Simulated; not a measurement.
Geometry relaxation, with input and output: In15CuP16 (charge +1)

In15CuP16 (defect cell, 32 atoms in the cell, total charge +1), set up with DFT, PBE, plane waves, PAW.

The structure derives from a Materials Project entry.

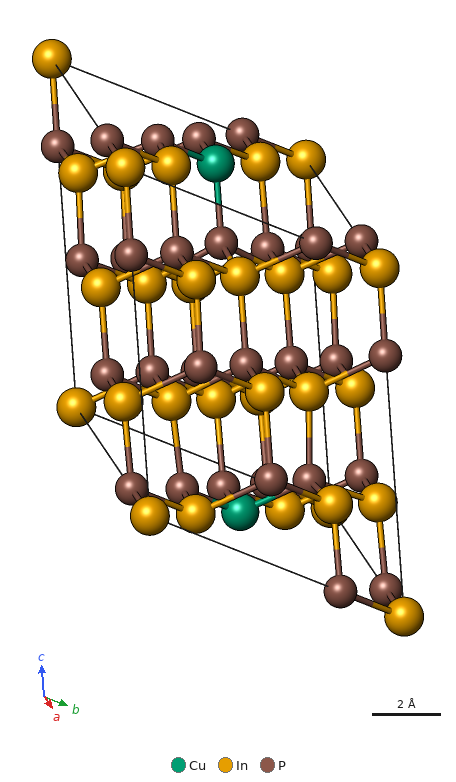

**Figure 1.** The structure as given in the input (ball-and-stick view of the cell of the calculation, seen slightly off an axis).

**The input**
```yaml
crystal:
  lattice:
    - [-5.9597880289, 5.9597880289, 5.9597880289]
    - [5.9597880289, -5.9597880289, 5.9597880289]
    - [5.9597880289, 5.9597880289, -5.9597880289]
  atoms:
    - { symbol: cu, position: [0.5, 0.5, 0.0], spin: 3.0 }
    - { symbol: In, position: [0.5, 0.746926719, 0.7533787555] }
    - { symbol: In, position: [0.5, 0.0, 0.5] }
    - { symbol: In, position: [0.746926719, 0.2533787555, 0.0] }
    - { symbol: In, position: [0.5, 0.2533787555, 0.246926719] }
    - { symbol: In, position: [0.746926719, 0.5, 0.7533787555] }
    - { symbol: In, position: [0.7466212445, 0.7466212445, 0.4935479635] }
    - { symbol: In, position: [0.0, 0.0, 0.0] }
    - { symbol: In, position: [0.7466212445, -0.0064520365, 0.2466212445] }
    - { symbol: In, position: [0.0064520365, 0.253073281, 0.753073281] }
    - { symbol: In, position: [0.0, 0.5, 0.5] }
    - { symbol: In, position: [0.2533787555, 0.746926719, 0.0] }
    - { symbol: In, position: [-0.0064520365, 0.7466212445, 0.2466212445] }
    - { symbol: In, position: [0.253073281, 0.0064520365, 0.753073281] }
    - { symbol: In, position: [0.253073281, 0.253073281, 0.5064520365] }
    - { symbol: In, position: [0.2533787555, 0.5, 0.246926719] }
    - { symbol: P, position: [0.2720454263, 0.5, 0.0] }
    - { symbol: P, position: [0.2507237212, 0.7519253883, 0.7507237212] }
    - { symbol: P, position: [0.2480746117, -0.0012016671, 0.4987983329] }
    - { symbol: P, position: [0.5, 0.2720454263, 0.0] }
    - { symbol: P, position: [0.2507237212, 0.2507237212, 0.2519253883] }
    - { symbol: P, position: [0.5, 0.5, 0.7720454263] }
    - { symbol: P, position: [0.5, 0.7492762788, 0.5012016671] }
    - { symbol: P, position: [0.7492762788, 0.0012016671, 0.0] }
    - { symbol: P, position: [0.5, 0.0012016671, 0.2492762788] }
    - { symbol: P, position: [0.7519253883, 0.2507237212, 0.7507237212] }
    - { symbol: P, position: [0.7492762788, 0.5, 0.5012016671] }
    - { symbol: P, position: [0.0012016671, 0.7492762788, 0.0] }
    - { symbol: P, position: [0.7279545737, 0.7279545737, 0.2279545737] }
    - { symbol: P, position: [-0.0012016671, -0.0012016671, 0.7480746117] }
    - { symbol: P, position: [-0.0012016671, 0.2480746117, 0.4987983329] }
    - { symbol: P, position: [0.0012016671, 0.5, 0.2492762788] }
  host:
    lattice:
      - [0.0, 2.9798940145, 2.9798940145]
      - [2.9798940145, 0.0, 2.9798940145]
      - [2.9798940145, 2.9798940145, 0.0]
    atoms:
      - { symbol: In, position: [0.0, 0.0, 0.0] }
      - { symbol: P, position: [0.25, 0.25, 0.25] }
total_charge: 1
basis:
  ecutwfc: 420
  xc_grid: 2
kpoints:
  mp_grid: { grid: [2, 2, 2], shift: [0.5, 0.5, 0.5] }
hamiltonian:
  xc: pbe
scf:
  occupations: { method: gaussian, width: 0.02 }
  max_iter: 100
output:
  forces: true
  eigenvalues: true
magnetization:
  spin_polarized: true
relax:
  adjacent_minimum: "off"
  f_tol: 0.025
  max_steps: 45
```

Launched with:
```bash
dft run input.yaml --threads 4 --pin off --max-ram 6144MiB --backend cpu --events-out ev --progress --plain --runs-dir out
```

**What the program printed**
```
Error: YAML parse error: error: line 7 column 17: `cu` is not an element symbol (H … Og, case-exact)
 --> <input>:7:17
  |
5 |     - [5.9597880289, 5.9597880289, -5.9597880289]
6 |   atoms:
7 |     - { symbol: cu, position: [0.5, 0.5, 0.0], spin: 3.0 }
  |                 ^ `cu` is not an element symbol (H … Og, case-exact)
8 |     - { symbol: In, position: [0.5, 0.746926719, 0.7533787555] }
9 |     - { symbol: In, position: [0.5, 0.0, 0.5] }
  |
```

**Outcome**

```json
{"quantity": "outcome", "value": "refused by the program"}
{"quantity": "hardware", "value": "4 threads of Arm Neoverse V1, 24 GiB of memory available, shared host"}
```

**Diagnosis**

A setting was made wrong on purpose: an unknown element (`crystal.atoms[0].symbol`). The program refused the input: “YAML parse error: error: line 7 column 17: `cu` is not an element symbol (H … Og, case-exact) --> <input>:7:17 | 5 | - [5.9597880289, 5.9597880289, -5.9597880289] 6 | atoms: 7 | - { symbol: cu, position: [0.5, 0.5, 0.0], spin: 3.0 } | ^ `cu` is not an element symbol (H … Og, case-exact) 8 | - { symbol: In, position: …”

The run behind this (32 atoms in its input) lasted 0.02 s of wall time on 4 threads of Arm Neoverse V1. The machine was shared, and the program was a development build.
